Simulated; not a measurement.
**Band-structure calculation of ZnSnP2**

The run: band-structure calculation of ZnSnP2 (8 atoms in the cell). Method and program: DFT, r2SCAN+rVV10, plane waves, PAW, no spin polarisation.

The structure derives from a Materials Project entry. The geometry comes from this level: r2scan-rvv10. Figures and captions count atoms from 1; the log counts them from 0 in places.

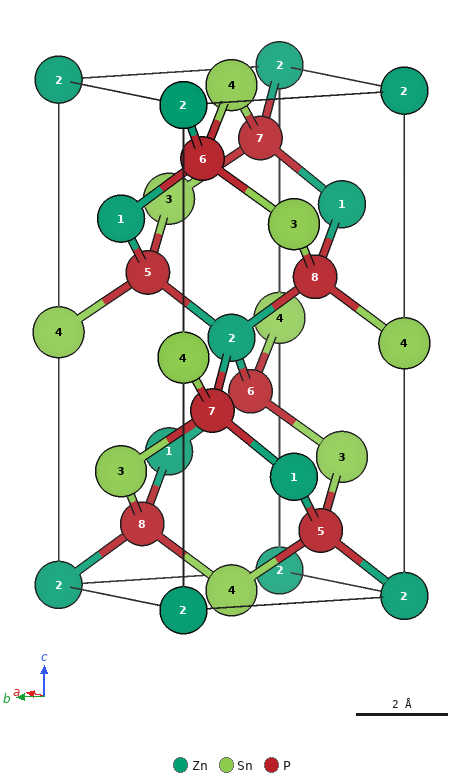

*The structure (ball-and-stick view of the cell 2 times as large as that of the calculation, set on its symmetry axes, seen at an oblique angle; atoms are numbered from 1 in the order of the input).*

Input:
```yaml
crystal:
  lattice:
    - [-2.8155111596, 2.8155111596, 5.643311872]
    - [2.8155111596, -2.8155111596, 5.643311872]
    - [2.8155111596, 2.8155111596, -5.643311872]
  atoms:
    - { symbol: Zn, position: [0.75, 0.25, 0.5] }
    - { symbol: Zn, position: [0.0, 0.0, 0.0] }
    - { symbol: Sn, position: [0.25, 0.75, 0.5] }
    - { symbol: Sn, position: [0.5, 0.5, 0.0] }
    - { symbol: P, position: [0.375, 0.3525940925, 0.4775940925] }
    - { symbol: P, position: [0.6474059075, 0.125, 0.0224059075] }
    - { symbol: P, position: [0.1025940925, 0.625, 0.9775940925] }
    - { symbol: P, position: [0.875, 0.8974059075, 0.5224059075] }
kpoints:
  mp_grid: { grid: [8, 8, 8] }
  band_path:
    path:
      - [0.0, 0.0, 0.0]
      - [0.0, 0.0, 0.5]
      - [0.25, 0.25, 0.25]
      - [0.0, 0.5, 0.0]
      - [0.5, 0.5, -0.5]
      - [0.3122280814, 0.6877719186, -0.3122280814]
      - [-0.3122280814, 0.3122280814, 0.3122280814]
      - [-0.1244561628, 0.1244561628, 0.5]
      - [0.5, 0.5, -0.1244561628]
    npoints: 1
hamiltonian:
  xc: r2scan
  dispersion: rvv10
scf:
  occupations: { method: fermi_dirac, width: 0.03 }
  n_extra_bands: 6
output:
  forces: true
  stress: true
  eigenvalues: true
```

Hardware: 4 threads of Arm Neoverse V1, 24 GiB of memory available, shared host.

Command:
```bash
dft run input.yaml --threads 4 --pin off --max-ram 4608MiB --backend cpu --events-out ev --progress --plain --runs-dir out
```

Log:
```
scf.n_extra_bands = 6 over 36 filled bands (N_el = 72.0): the run solves 42 bands
Engine: dft, aarch64-unknown-linux-gnu
Pseudopotentials: kind: paw
Pseudopotential: Zn, paw, valence charge 12, recommended cutoff 500 eV (meta_gga), Zn.paw
Pseudopotential: Sn, paw, valence charge 14, recommended cutoff 500 eV (meta_gga), Sn.paw
Pseudopotential: P, paw, valence charge 5, recommended cutoff 500 eV (meta_gga), P.paw
Functional definition: r2SCAN+rVV10
  parameter k0 = 0.174
  parameter k1 = 0.065
  parameter a1 = 4.9479
  exchange = r2scan_x(k0 = k0, k1 = k1, a1 = a1)
  correlation = r2scan_c + rvv10(11.95, 0.0093)
Crystal: 8 atoms, lattice volume = 178.940 Å³
Basis set: ecut = 500 eV, 4565 PW (Γ), exchange–correlation on 240×240×240 points (64 copies of the dense FFT grid, shifted against one another)
Bands: 42, of which v1, the nominal top of the filled ones, is band 36 counted from 1 (35 counted from 0)
Symmetry: 8 space group operations
Space group: I-42d (ITA 122), of the structure as read, at distance tolerance 5.6e-5 Å
k-points: 59 of 512 (time reversal used)
Non-local potential: Zn, projectors of the file, l = 0: 2, l = 1: 2, l = 2: 3, l = 3: 1
Non-local potential: Sn, projectors of the file, l = 0: 2, l = 1: 2, l = 2: 2, l = 3: 2
Non-local potential: P, projectors of the file, l = 0: 2, l = 1: 2, l = 2: 2
PAW form: soft (Blöchl's): semilocal exchange-correlation on the pseudo side does not see the compensation charge
rVV10 density: all electrons in the spheres
PAW frozen core: Zn, regenerated for the run's functional (the file was generated under x = pbe(κ = 0.804, μ = 0.2195149727645171), c = pbe(β = 0.06672455060314922))
PAW frozen core: Sn, regenerated for the run's functional (the file was generated under x = pbe(κ = 0.804, μ = 0.2195149727645171), c = pbe(β = 0.06672455060314922))
PAW frozen core: P, regenerated for the run's functional (the file was generated under x = pbe(κ = 0.804, μ = 0.2195149727645171), c = pbe(β = 0.06672455060314922))
PAW one-centre angular grid: Zn, 590 points (default); XC on 261 of its mesh's 2673 points in the sphere
PAW one-centre angular grid: Sn, 590 points (default); XC on 249 of its mesh's 2787 points in the sphere
PAW one-centre angular grid: P, 302 points (default); XC on 160 Gauss nodes
Initial density: superposition of atomic densities (neutral atoms: chi_scale 0, normalization atom), corrected by the library's trained network
Initial wavefunctions: pseudopotential atomic-orbital guess
Functional: x = r2scan, c = r2scan + rvv10(b = 11.95, C = 0.0093); τ floored in thin density (d = 2e-4 eV/Å³)
SCF iter   1: F=—  HF=-21759.289961 eV  |F-HF|=—  |Δ(HF+E_count)|=         —  Δρ=1.06e-2  dr2=1.22e-1  dr2_τ=2.76e-2  ethr=1.77e-3  ⟨swp⟩=10.2  Hψ=12619  notcnv=0
preconditioner: auto → Resta (q_TF=auto, 2.344 Å⁻¹)  ε∞=4.0  [insulator: Δε(μ)=1.267 eV  Ē_g=13.632 eV  σ=0.030 eV  W_gap=1.00  n_scr=36 (ndim 8)  ℏωp=23.6 eV  f_vac=0.007  D(μ)=0.00/eV (n_scr^D=0)  ε∞_Penn≈4.0]
SCF iter   2: F=—  HF=-21759.307282 eV  |F-HF|=—  |Δ(HF+E_count)|=   1.73e-2  Δρ=2.46e-3  dr2=7.23e-3  dr2_τ=5.19e-4  ethr=1.69e-4  ⟨swp⟩=3.0  Hψ=4719  notcnv=0  defer=96
SCF iter   3: F=—  HF=-21759.301340 eV  |F-HF|=—  |Δ(HF+E_count)|=   5.94e-3  Δρ=2.33e-3  dr2=5.65e-3  dr2_τ=5.23e-5  ethr=1.00e-5  ⟨swp⟩=2.3  Hψ=4032  notcnv=0  defer=96
SCF iter   4: F=—  HF=-21759.300907 eV  |F-HF|=—  |Δ(HF+E_count)|=   4.33e-4  Δρ=5.77e-4  dr2=3.73e-4  dr2_τ=5.77e-6  ethr=7.84e-6  ⟨swp⟩=2.0  Hψ=3615  notcnv=0  defer=96
SCF iter   5: F=—  HF=-21759.300900 eV  |F-HF|=—  |Δ(HF+E_count)|=   6.51e-6  Δρ=1.75e-4  dr2=4.51e-5  dr2_τ=1.68e-6  ethr=5.18e-7  ⟨swp⟩=2.0  Hψ=3680  notcnv=0  defer=96
SCF iter   6: F=—  HF=-21759.300903 eV  |F-HF|=—  |Δ(HF+E_count)|=   3.06e-6  Δρ=3.73e-5  dr2=3.55e-6  dr2_τ=8.59e-8  ethr=6.27e-8  ⟨swp⟩=2.1  Hψ=4322  notcnv=0  defer=96
SCF iter   7: F=—  HF=-21759.300903 eV  |F-HF|=—  |Δ(HF+E_count)|=   2.26e-8  Δρ=1.44e-5  dr2=2.92e-7  dr2_τ=8.30e-9  ethr=4.94e-9  ⟨swp⟩=2.0  Hψ=4506  notcnv=0  defer=96
SCF iter   8: F=-21759.300903 eV  HF=-21759.300903 eV  |F-HF|=6.24e-9  |Δ(HF+E_count)|=   4.52e-8  Δρ=4.80e-6  dr2=3.35e-8  dr2_τ=7.36e-10  ethr=1.39e-10  ⟨swp⟩=11.6  Hψ=11906  notcnv=0
SCF 1 converged in 8 iterations: F = -21759.300903 eV  dr2 = 3.35e-8
  greatest PAW one-centre occupation: 0.991 electrons in one spin orbital (limit 2), on the Sn atom at site 3 (counted from 0), in its partial waves of l = 2
NSCF: frozen V_eff on 9 k-points
SCF converged after 8 iterations
Free energy (F): -21759.300903 eV
Harris-Foulkes:  -21759.300903 eV  (|F-HF|=6.24e-9)
Internal energy: -21759.300903 eV  (E = F + TS)
E sigma→0 (E₀):  -21759.300903 eV
Fermi energy:    7.903203 eV
--- Per-component energies (eV) ---
  E_band       = -232.140786
  E_kinetic    = 914.024840
  E_local      = -6343.680288  (includes V_loc(G=0)·N_el)
  E_nonlocal   = 1298.699506
  E_hartree    = 3011.199843
  E_xc         = -1221.555423
  E_vxc        = -574.136554  (∫ρ·V_xc dr)
  E_paw        = -14322.681723  (= ΣΔE_a)
  E_vpaw       = -1580.178595  (= ΣTr[D̂ρ^β])
  E_aug_tail   = 0.000024  (compensation charges beyond the density's cutoff)
  E_vtau       = 30.731682  (kinetic-family band-sum trace: ∫τ·v_τ [+ j·A + Jᵃ·Aᵃ] dr)
  E_ewald      = -5096.049715
  E_core_change = 0.742034  (= ΣΔE_core)
  E_smearing   = -0.000000  (= −TS)
  E_closure    = -0.000000  (closes the sum)
  Σ components = -21759.300903   (vs F -21759.300903, Δ=0.00e0)
--- Forces (eV/Å), atoms counted from 1 ---
  atom   1  Zn     0.00000000    -0.00000000    -0.00000000
  atom   2  Zn     0.00000000    -0.00000000    -0.00000000
  atom   3  Sn    -0.00000000     0.00000000     0.00000000
  atom   4  Sn    -0.00000000     0.00000000     0.00000000
  atom   5  P      0.00036694    -0.00000000     0.00000000
  atom   6  P      0.00000000    -0.00036694     0.00000000
  atom   7  P      0.00000000     0.00036694     0.00000000
  atom   8  P     -0.00036694     0.00000000     0.00000000
  max |Σ_I F_I| component: 4.16e-17 eV/Å
--- Stress (GPa, compression-positive) ---
       -0.017749      -0.000000       0.000000
       -0.000000      -0.017749       0.000000
        0.000000      -0.000000      -0.002452
  P = ⅓ Tr σ = -0.0127 GPa (-0.127 kbar)
--- Band table (eV; the first three rows and the last of 59) ---
  k-point 0: bands = ["-15.0563", "-15.0563", "-15.0563", "-15.0341", "-15.0208", "-15.0208", "-14.9804", "-14.9757", "-14.9697", "-14.9650", "-5.6899", "-3.1796", "-3.1525", "-3.1525", "-0.8804", "0.2051", "0.2097", "0.2097", "0.3085", "0.3339", "0.4074", "0.5149", "0.5595", "0.5851", "0.5851", "0.7782", "1.9597", "3.4420", "3.4420", "3.5970", "3.6695", "4.5879", "4.5879", "7.2352", "7.2438", "7.2438", "8.5247", "8.8062", "9.0792", "10.8532", "10.8532", "10.9950"]
  k-point 1: bands = ["-15.0578", "-15.0559", "-15.0534", "-15.0347", "-15.0222", "-15.0219", "-14.9795", "-14.9751", "-14.9698", "-14.9653", "-5.5769", "-3.3127", "-3.2732", "-3.1721", "-0.7568", "0.0933", "0.2075", "0.2096", "0.3433", "0.3592", "0.4006", "0.4355", "0.4963", "0.5770", "0.6127", "0.9433", "1.9624", "3.2975", "3.3055", "3.8540", "4.0936", "4.5239", "4.7970", "6.1257", "6.8540", "7.1866", "9.0223", "9.2015", "9.8151", "10.8197", "10.8814", "11.3793"]
  k-point 2: bands = ["-15.0578", "-15.0550", "-15.0492", "-15.0362", "-15.0254", "-15.0249", "-14.9772", "-14.9737", "-14.9701", "-14.9661", "-5.2534", "-3.6431", "-3.5221", "-3.2103", "-0.5031", "-0.0338", "0.2083", "0.2106", "0.3635", "0.3696", "0.3880", "0.3924", "0.4433", "0.5375", "0.6198", "0.9114", "1.8151", "3.1147", "3.9177", "4.1570", "4.4619", "4.6581", "5.1825", "5.4103", "5.9874", "6.9979", "9.2734", "9.5713", "10.5001", "10.9385", "11.1729", "11.3452"]
  k-point 58: bands = ["-15.0631", "-15.0631", "-15.0451", "-15.0451", "-15.0137", "-15.0137", "-14.9820", "-14.9820", "-14.9635", "-14.9635", "-4.7764", "-4.7764", "-3.1875", "-3.1875", "-0.2549", "-0.2549", "0.2434", "0.2434", "0.2733", "0.2733", "0.4506", "0.4506", "0.4665", "0.4665", "0.8219", "0.8219", "3.7222", "3.7222", "4.1098", "4.1098", "4.5127", "4.5127", "5.4619", "5.4619", "5.7822", "5.7822", "8.7989", "8.7989", "8.8288", "8.8288", "9.7454", "9.7454"]
```

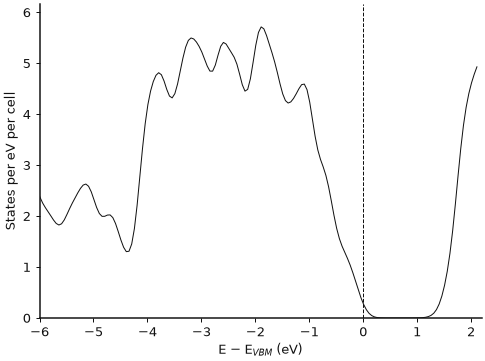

*Density of states (the curve is built from the levels of the k mesh with Gaussians 0.3 eV wide, which also blur the band edges), with energies from the valence-band top.*

There is a gap of 1.28 eV on the k-point mesh. The curves stop near 1.5 eV above the Fermi level, where the computed bands end. Small ripples come from the finite k-point mesh.

Results in brief:

- outcome: converged
- space group (tolerance 0.01 Å): I-42d (122)
- electrons treated: 72
- free energy: −21759.3009 eV
- Fermi energy: 7.903 eV
- gap on the k-point mesh: 1.28 eV
- pressure: −0.01 GPa
- largest force (length of the vector): under 0.001 eV/Å
- wall time: 44 s (CPU time 2.9 min)
- peak memory: 1.5 GiB
